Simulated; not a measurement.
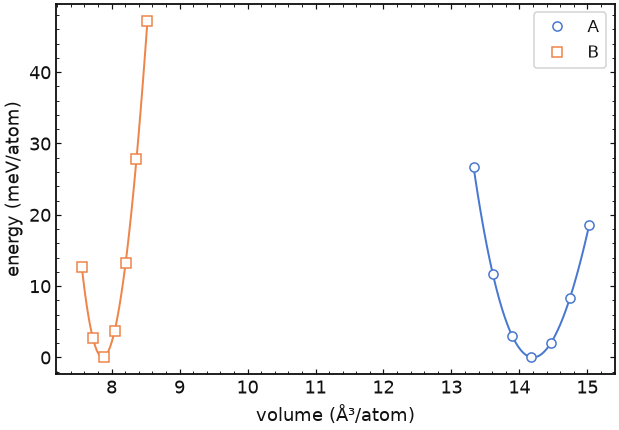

The figure compares two calculations of the energy against volume, each curve from its own zero. The first is for SiO₂, space group P4_2/mnm (No. 136).

The cell holds 6 atoms.

How it was computed, with an electronic-structure code: all-electron LAPW DFT, no spin polarisation; energies at scaled volumes of the given cell, shape and fractions fixed, counted from the fit's minimum, third-order Birch-Murnaghan fit. Level: PBEsol.

k mesh 6×6×10; occupations Fermi–Dirac; smearing width 0.05 eV; potentials all electron LAPW, scalar relativistic; program settings basis error eV/atom 0.001.

In the second, Si is replaced by Pb on all its sites, which gives PbO₂ in the same structure. The second calculation uses k mesh 6×6×8.

Q: Which of A and B is the second calculation, and what did the change do?

A: A. The equilibrium volume rises from 7.87 to 14.20 Å³/atom (+80 %) and the bulk modulus falls from 316 to 139 GPa (−56 %).

For SiO₂, limits of the calculation: the atomic fractions, and in a volume scan the shape, are frozen while scaling, which makes layered, chain and framework solids too stiff.

For PbO₂, limits of the calculation: spin-orbit coupling left out, heavy elements; the atomic fractions, and in a volume scan the shape, are frozen while scaling, which makes layered, chain and framework solids too stiff.

V0 and the bulk modulus come from third-order Birch–Murnaghan fits.

Of two timed runs behind this (PBEsol equation of state; inputs of 6 atoms), the shorter needed 2 min of wall time and the longer 3.4 min, on 4 threads of Arm Neoverse V1 or Arm Neoverse V2. The hosts were shared, and the program was a development build.
